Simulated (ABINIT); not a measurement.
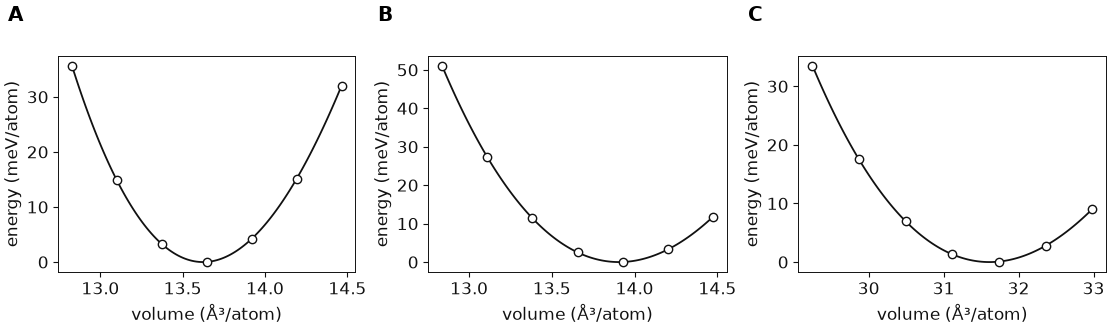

Each panel shows the energy against volume for one of these solids: Bi, Im-3m (No. 229); Si₂W, P6_222 (No. 180); SiO₂, P6_222 (No. 180).

How it was computed, with ABINIT 10.8.3: plane-wave DFT, no spin polarisation; energies at scaled volumes of the given cell, shape and fractions fixed, counted from the fit's minimum, third-order Birch-Murnaghan fit. Level: PBE.

Match the panels to the solids.

A is Si₂W (energy from 0.03 meV/atom to 35.64 meV/atom, V0 13.62 Å³/atom, B0 220 GPa); B is SiO₂ (energy from 0.03 meV/atom to 51.09 meV/atom, V0 13.91 Å³/atom, B0 174 GPa); C is Bi (energy from 0.08 meV/atom to 33.50 meV/atom, V0 31.61 Å³/atom, B0 52.7 GPa).

For Bi, limits of the calculation: pressures at fixed basis lie under the slope of the energies; spin-orbit coupling left out, heavy elements.

For Si₂W, limits of the calculation: pressures at fixed basis lie under the slope of the energies; the atomic fractions, and in a volume scan the shape, are frozen while scaling, which makes layered, chain and framework solids too stiff.

For SiO₂, limits of the calculation: pressures at fixed basis lie under the slope of the energies; the atomic fractions, and in a volume scan the shape, are frozen while scaling, which makes layered, chain and framework solids too stiff.

Timing: 3 timed runs behind this (PBE equation of state) took 3.3 to 9.6 min of wall time each, on 1 to 4 threads or MPI ranks of Arm Neoverse V1 or Arm Neoverse V2. Launch command of the longest: `mpirun --bind-to none -np 4 abinit run.abi > log 2>&1`. The hosts were shared with other jobs, which can slow a run.
